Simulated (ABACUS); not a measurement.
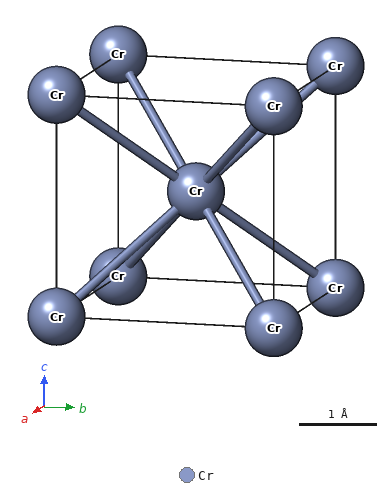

Fig. 1: The structure as given in the input (ball-and-stick view of the cell 2 times as large as that of the calculation, set on its symmetry axes, seen slightly off an axis).

## Band-structure run, with input and output: Cr

The run: band-structure run of Cr (Im-3m, 1 atom in the cell). Method and program: Kohn-Sham DFT of a periodic cell, PBE, PseudoDojo NC SR 0.4.1 PBE standard, spin-polarised (ABACUS 3.10.1).

The structure derives from a Materials Project entry. It belongs to a series of runs on one base structure; here: bands on the converged density.

Log
```
ABACUS v3.10.1

               Atomic-orbital Based Ab-initio Computation at UStc

 ------------------------------------------------------------------------------------

 READING GENERAL INFORMATION
                           global_out_dir = OUT.Cr/
                           global_in_card = INPUT
                               pseudo_dir = ./
                              orbital_dir = ./
                                    DSIZE = 4
                                    GSIZE = 1

 READING UNITCELL INFORMATION
                                    ntype = 1
                  lattice constant (Bohr) = 1.88973
              lattice constant (Angstrom) = 1

 READING ATOM TYPE 1
                               atom label = Cr
                      L=0, number of zeta = 3
                      L=1, number of zeta = 2
                      L=2, number of zeta = 2
                      L=3, number of zeta = 1
             number of atom for this type = 1
               magnetization of element 1 = 3

                        TOTAL ATOM NUMBER = 1
DIRECT COORDINATES
    atom                   x                   y                   z     mag                  vx                  vy                  vz
taud_Cr1            0.0000000000        0.0000000000        0.0000000000  3.0000        0.0000000000        0.0000000000        0.0000000000

                          Volume (Bohr^3) = 88.2984
                             Volume (A^3) = 13.0845

 Lattice vectors: (Cartesian coordinate: in unit of a_0)
             -1.48445            +1.48445            +1.48445
             +1.48445            -1.48445            +1.48445
             +1.48445            +1.48445            -1.48445
 Reciprocal vectors: (Cartesian coordinate: in unit of 2 pi/a_0)
                   +0           +0.336825           +0.336825
            +0.336825                  +0           +0.336825
            +0.336825           +0.336825                  +0
 The esolver type has been set to : ksdft_lcao

                PAO radial cut off (Bohr) = 10

 Read in pseudopotential file is Cr.upf
                     pseudopotential type = NC
          exchange-correlation functional = PBE
                 nonlocal core correction = 1
                        valence electrons = 14
                                     lmax = 2
                           number of zeta = 4
                     number of projectors = 6
                           L of projector = 0
                           L of projector = 0
                           L of projector = 1
                           L of projector = 1
                           L of projector = 2
                           L of projector = 2
     initial pseudo atomic orbital number = 10
 The readin total magnetization is 3

 SETUP THE ELECTRONS NUMBER
            electron number of element Cr = 14
      total electron number of element Cr = 14
            AUTOSET number of electrons:  = 14
                           occupied bands = 7
                                   NLOCAL = 26
                                   NBANDS = 19
                                   NBANDS = 19
                                   NLOCAL = 26

%%%%%%%%%%%%%%%%%%%%%%%%%%%%%%%%%%%%%%%%%%%%%%%%%%%%%%%%%%%%%%%%%%%%%%%%%%%%%%%%%%%%%%%%%%%%%%%%%%%%%%%%%%
 Warning: the number of valence electrons in pseudopotential > 6 for Cr: [Ar] 3d5 4s1
 Pseudopotentials with additional electrons can yield (more) accurate outcomes, but may be less efficient.
 If you're confident that your chosen pseudopotential is appropriate, you can safely ignore this warning.
%%%%%%%%%%%%%%%%%%%%%%%%%%%%%%%%%%%%%%%%%%%%%%%%%%%%%%%%%%%%%%%%%%%%%%%%%%%%%%%%%%%%%%%%%%%%%%%%%%%%%%%%%%

 SETUP THE PLANE WAVE BASIS
 energy cutoff for charge/potential (unit:Ry) = 400
            fft grid for charge/potential = [ 32, 32, 32 ]
                        fft grid division = [ 4, 4, 4 ]
        big fft grid for charge/potential = [ 8, 8, 8 ]
                                     nbxx = 128
                                     nrxx = 8192

 SETUP PLANE WAVES FOR CHARGE/POTENTIAL
                    number of plane waves = 11993
                         number of sticks = 709

 PARALLEL PW FOR CHARGE/POTENTIAL
     PROC   COLUMNS(POT)             PW
        1            178           3001
        2            177           2997
        3            177           2997
        4            177           2998
 --------------- sum -------------------
        4            709          11993
                            number of |g| = 147
                                  max |g| = 36.0775
                                  min |g| = 0

----------- Double Check Mixing Parameters Begin ------------
mixing_type: broyden
mixing_beta: 0.4
mixing_gg0: 1
mixing_gg0_min: 0.1
mixing_beta_mag: 1.6
mixing_gg0_mag: 0
mixing_ndim: 8
----------- Double Check Mixing Parameters End ------------

 SETUP K-POINTS
                                    nspin = 2
                                   nkstot = 62
K-POINTS DIRECT COORDINATES
 KPOINTS    DIRECT_X    DIRECT_Y    DIRECT_Z  WEIGHT
       1  0.00000000  0.00000000  0.00000000  1.0000
       2  0.05000000 -0.05000000  0.05000000  1.0000
       3  0.10000000 -0.10000000  0.10000000  1.0000
       4  0.15000000 -0.15000000  0.15000000  1.0000
       5  0.20000000 -0.20000000  0.20000000  1.0000
       6  0.25000000 -0.25000000  0.25000000  1.0000
       7  0.30000000 -0.30000000  0.30000000  1.0000
       8  0.35000000 -0.35000000  0.35000000  1.0000
       9  0.40000000 -0.40000000  0.40000000  1.0000
      10  0.45000000 -0.45000000  0.45000000  1.0000
      11  0.50000000 -0.50000000  0.50000000  1.0000
      12  0.45000000 -0.45000000  0.50000000  1.0000
      13  0.40000000 -0.40000000  0.50000000  1.0000
      14  0.35000000 -0.35000000  0.50000000  1.0000
      15  0.30000000 -0.30000000  0.50000000  1.0000
      16  0.25000000 -0.25000000  0.50000000  1.0000
      17  0.20000000 -0.20000000  0.50000000  1.0000
      18  0.15000000 -0.15000000  0.50000000  1.0000
      19  0.10000000 -0.10000000  0.50000000  1.0000
      20  0.05000000 -0.05000000  0.50000000  1.0000
      21  0.00000000  0.00000000  0.50000000  1.0000
      22  0.00000000  0.00000000  0.45000000  1.0000
      23  0.00000000  0.00000000  0.40000000  1.0000
      24  0.00000000  0.00000000  0.35000000  1.0000
      25  0.00000000  0.00000000  0.30000000  1.0000
      26  0.00000000  0.00000000  0.25000000  1.0000
      27  0.00000000  0.00000000  0.20000000  1.0000
      28  0.00000000  0.00000000  0.15000000  1.0000
      29  0.00000000  0.00000000  0.10000000  1.0000
      30  0.00000000  0.00000000  0.05000000  1.0000
[... 32 further k points ...]

           k-point number in this process = 62
       minimum distributed K point number = 62
                             nks(nspin=2) = 124
                          nkstot(nspin=2) = 124

[... K-POINTS CARTESIAN COORDINATES: 124 rows ...]

[... K-POINTS DIRECT COORDINATES: 124 rows ...]

 SETUP PLANE WAVES FOR WAVE FUNCTIONS
     energy cutoff for wavefunc (unit:Ry) = 100
              fft grid for wave functions = [ 32, 32, 32 ]
                    number of plane waves = 2093
                         number of sticks = 219

 PARALLEL PW FOR WAVE FUNCTIONS
     PROC   COLUMNS(POT)             PW
        1             55            523
        2             55            523
        3             54            522
        4             55            525
 --------------- sum -------------------
        4            219           2093

 SET NONLOCAL PSEUDOPOTENTIAL PROJECTORS
 max number of nonlocal projetors among all species is 6

 -------------------------------------------
 NONSELF-CONSISTENT
 -------------------------------------------

 SETUP SEARCHING RADIUS FOR PROGRAM TO SEARCH ADJACENT ATOMS
                  longest orb rcut (Bohr) = 7
   longest nonlocal projector rcut (Bohr) = 1.74
                     search radius (Bohr) = 17.5
              searching radius is (Bohr)) = 17.5
         searching radius unit is (Bohr)) = 1.89
                         PeriodicBoundary = 1
                        Radius(unit:lat0) = 9.25
                                   glayer = [ 6, 6, 6 ]
                             glayer_minus = [ 5, 5, 5 ]

Find the coordinate range of the input atom(unit:lat0).
                                  min_tau = [ -22.3, -22.3, -22.3 ]
                                  max_tau = [ 22.3, 22.3, 22.3 ]
                                BoxNumber = [ 11, 11, 11 ]

 SETUP EXTENDED REAL SPACE GRID FOR GRID INTEGRATION
                          real space grid = [ 32, 32, 32 ]
                 big cell numbers in grid = [ 8, 8, 8 ]
             meshcell numbers in big cell = [ 4, 4, 4 ]
                        extended fft grid = [ 15, 15, 15 ]
                dimension of extened grid = [ 39, 39, 39 ]
                            UnitCellTotal = 125
              Atom number in sub-FFT-grid = 1
    Local orbitals number in sub-FFT-grid = 26
                                ParaV.nnr = 25181
                                 init_chg = file
 try to read charge from file
 Read in the charge density: OUT.Cr//Cr-CHARGE-DENSITY.restart

 LCAO ALGORITHM --------------- ION=   1  ELEC=   1--------------------------------
[... levels at 124 k points of this process ...]

          total magnetism (Bohr mag/cell) = 1.82901e-07
       absolute magnetism (Bohr mag/cell) = 8.81395e-07
                        nelec for spin up = 7.00000
                      nelec for spin down = 7.00000

 Density error is 0.00000000000
----------------------------------------------------------
     Energy           Rydberg                 eV
----------------------------------------------------------
 E_KohnSham     -178.0339893685      -2422.2766930828
 E_KS(sigma->0) -178.0336698172      -2422.2723453648
 E_Harris       -178.0339893685      -2422.2766930828
 E_band         -13.1796125774       -179.3178284853
 E_one_elec     -62.7951115554       -854.3713236985
 E_Hartree      38.1355098577        518.8602302005
 E_xc           -26.2368409347       -356.9705342321
 E_Ewald        -127.1369076336      -1729.7863699167
 E_entropy(-TS) -0.0006391025        -0.0086954360
 E_descf        0.0000000000         0.0000000000
 E_exx          0.0000000000         0.0000000000
 E_Fermi        1.2609568013         17.1561974298
----------------------------------------------------------

 charge density convergence is achieved
 final etot is -2422.2766931 eV
 EFERMI = 17.156197430 eV

 STATE ENERGY(eV) AND OCCUPATIONS    NSPIN == 2
SPIN UP :
 1/62 kpoint (Cartesian) = 0.0000 0.0000 0.0000 (373 pws)
       1       -55.0410      0.0161290
       2       -25.9852      0.0161290
       3       -25.9852      0.0161290
       4       -25.9852      0.0161290
       5        9.52273      0.0161290
       6        16.1934      0.0161290
       7        16.1934      0.0161290
       8        16.1934      0.0161290
       9        17.9563    1.81152e-09
      10        17.9563    1.81152e-09
      11        38.5993        0.00000
      12        38.5993        0.00000
      13        38.5993        0.00000
      14        48.5932        0.00000
      15        48.5932        0.00000
      16        48.5932        0.00000
      17        49.0337        0.00000
      18        49.0337        0.00000
      19        49.0337        0.00000

 2/62 kpoint (Cartesian) = 0.0000 0.033683 0.0000 (374 pws)
       1       -55.0351      0.0161290
       2       -26.0059      0.0161290
       3       -25.9949      0.0161290
       4       -25.9949      0.0161290
       5        9.72027      0.0161290
       6        16.1852      0.0161290
       7        16.1852      0.0161290
       8        16.2570      0.0161290
       9        17.8295    2.28962e-08
      10        18.0006    7.46588e-10
      11        38.0496        0.00000
      12        38.6597        0.00000
      13        38.6597        0.00000
      14        45.9534        0.00000
      15        46.3324        0.00000
      16        46.3324        0.00000
      17        49.0080        0.00000
      18        51.7036        0.00000
      19        51.7036        0.00000

 3/62 kpoint (Cartesian) = 0.0000 0.067365 0.0000 (369 pws)
       1       -55.0181      0.0161290
       2       -26.0631      0.0161290
       3       -26.0233      0.0161290
       4       -26.0233      0.0161290
       5        10.2930      0.0161290
       6        16.1779      0.0161290
       7        16.1779      0.0161290
       8        16.4428      0.0161290
       9        17.4640    3.41624e-05
      10        18.1268    5.98227e-11
      11        36.7930        0.00000
      12        38.5091        0.00000
      13        38.5091        0.00000
      14        42.1431        0.00000
      15        44.8442        0.00000
      16        44.8442        0.00000
      17        48.9471        0.00000
      18        54.7015        0.00000
      19        54.7015        0.00000

 4/62 kpoint (Cartesian) = 0.0000 0.10105 0.0000 (372 pws)
       1       -54.9921      0.0161290
       2       -26.1436      0.0161290
       3       -26.0684      0.0161290
       4       -26.0684      0.0161290
       5        11.1743      0.0161290
       6        16.2147      0.0161290
       7        16.2147      0.0161290
       8        16.7370      0.0161254
       9        16.9042      0.0160253
      10        18.3176    1.31713e-12
      11        35.4731        0.00000
      12        37.4662        0.00000
      13        37.4662        0.00000
      14        39.1354        0.00000
      15        45.0450        0.00000
      16        45.0450        0.00000
      17        48.8968        0.00000
      18        57.7513        0.00000
      19        57.7513        0.00000

 5/62 kpoint (Cartesian) = 0.0000 0.13473 0.0000 (362 pws)
       1       -54.9603      0.0161290
       2       -26.2297      0.0161290
       3       -26.1265      0.0161290
       4       -26.1265      0.0161290
       5        12.2305      0.0161290
       6        16.2186      0.0161290
       7        16.3468      0.0161290
       8        16.3468      0.0161290
       9        17.1160      0.0111433
      10        18.5820    6.66249e-15
      11        34.4221        0.00000
      12        35.6714        0.00000
      13        35.6714        0.00000
      14        36.9665        0.00000
      15        46.7739        0.00000
      16        46.7739        0.00000
      17        48.9232        0.00000
      18        58.2799        0.00000
      19        60.9350        0.00000

 6/62 kpoint (Cartesian) = 0.0000 0.16841 0.0000 (368 pws)
       1       -54.9265      0.0161290
       2       -26.3055      0.0161290
       3       -26.1924      0.0161290
       4       -26.1924      0.0161290
       5        13.2164      0.0161290
       6        15.4868      0.0161290
       7        16.6151      0.0161287
       8        16.6151      0.0161287
       9        17.5475    6.43835e-06
      10        19.0472    6.06533e-19
      11        33.6301        0.00000
      12        33.6301        0.00000
      13        33.6904        0.00000
      14        35.5184        0.00000
      15        49.0899        0.00000
      16        49.5296        0.00000
      17        49.5296        0.00000
      18        52.8827        0.00000
      19        62.0393        0.00000

[... levels at 118 further k points ...]

 --------------------------------------------
 !FINAL_ETOT_IS -2422.276693082762 eV
 --------------------------------------------

 Output bands in file: OUT.Cr/BANDS_1.dat

 Output bands in file: OUT.Cr/BANDS_2.dat
```

Standard output
```
ABACUS v3.10.1

               Atomic-orbital Based Ab-initio Computation at UStc                    ,Local thread limit: 96

%%%%%%%%%%%%%%%%%%%%%%%%%%%%%%%%%%%%%%%%%%%%%%%%%%%%%%%%%%%%%%%%%%%%%%%%%%%%%%%%%%%%%%%%%%%%%%%%%%%%%%%%%
 Warning: the number of valence electrons in pseudopotential > 6 for Cr: [Ar] 3d5 4s1
 Pseudopotentials with additional electrons can yield (more) accurate outcomes, but may be less efficient.
 If you're confident that your chosen pseudopotential is appropriate, you can safely ignore this warning.
%%%%%%%%%%%%%%%%%%%%%%%%%%%%%%%%%%%%%%%%%%%%%%%%%%%%%%%%%%%%%%%%%%%%%%%%%%%%%%%%%%%%%%%%%%%%%%%%%%%%%%%%%

 UNIFORM GRID DIM        : 32 * 32 * 32
 UNIFORM GRID DIM(BIG)   : 8 * 8 * 8
 ---------------------------------------------------------
 ---------------------------------------------------------
 SPIN    KPOINTS         PROCESSORS  THREADS     NBASE
 2       124             4           4           26
 ---------------------------------------------------------
 Use Systematically Improvable Atomic bases
 ---------------------------------------------------------
 ELEMENT ORBITALS        NBASE       NATOM       XC
 Cr      3s2p2d1f-7au    26          1
 ---------------------------------------------------------
 Initial plane wave basis and FFT box
 ---------------------------------------------------------
 -------------------------------------------
 NONSELF-CONSISTENT :
 -------------------------------------------
 START CHARGE      : file
 ITER      TMAG       AMAG        ETOT/eV          EDIFF/eV         DRHO     TIME/s
 GE1      1.83e-07   8.81e-07  -2.42227669e+03   0.00000000e+00   0.0000e+00   0.49
```

The run was set up as follows.

Input file
```
INPUT_PARAMETERS
suffix              Cr
calculation         nscf
basis_type          lcao
pseudo_dir          ./
orbital_dir         ./
symmetry            -1
dft_functional      pbe
ecutwfc             100.0
pseudo_rcut         10
nspin               2
nbands              19
ks_solver           genelpa
smearing_method     fd
smearing_sigma      0.00367493
scf_thr             1e-07
scf_nmax            100
mixing_type         broyden
mixing_beta         0.4
init_chg            file
out_band            1
```

File STRU
```
ATOMIC_SPECIES
Cr 51.9961 Cr.upf

NUMERICAL_ORBITAL
Cr_confined-atom_7au_3s2p2d1f.orb

LATTICE_CONSTANT
1.8897261246

LATTICE_VECTORS
-1.4844496800 1.4844496800 1.4844496800
1.4844496800 -1.4844496800 1.4844496800
1.4844496800 1.4844496800 -1.4844496800

ATOMIC_POSITIONS
Direct

Cr
0.0
1
0.0000000000 0.0000000000 0.0000000000 1 1 1 mag 3
```

File KPT
```
K_POINTS
8
Line
0.00000000 0.00000000 0.00000000 10 // G
0.50000000 -0.50000000 0.50000000 10 // H
0.00000000 0.00000000 0.50000000 10 // N
0.00000000 0.00000000 0.00000000 10 // G
0.25000000 0.25000000 0.25000000 10 // P
0.50000000 -0.50000000 0.50000000 1 // H
0.25000000 0.25000000 0.25000000 10 // P
0.00000000 0.00000000 0.50000000 1 // N
```

Command:
```bash
OMP_NUM_THREADS=1 mpirun -np 4 abacus > log
```

Results in brief

| quantity | value |
| --- | --- |
| outcome | converged |
| space group (tolerance 0.01 Å) | Im-3m (229) |
| electrons treated | 14 |
| Fermi energy of the self-consistent step | 16.942 eV |
| net moment of the cell | 0.00 μB |
| integrated absolute moment | 0.00 μB |
| hardware | 4 threads of Intel Xeon (Sapphire Rapids), 16 GiB of memory available, shared host |
| wall time | 0.79 s (CPU time 3 s) |
| peak memory | 0.4 GiB |

Notes

Points of doubt noted for this run: home made orbitals.
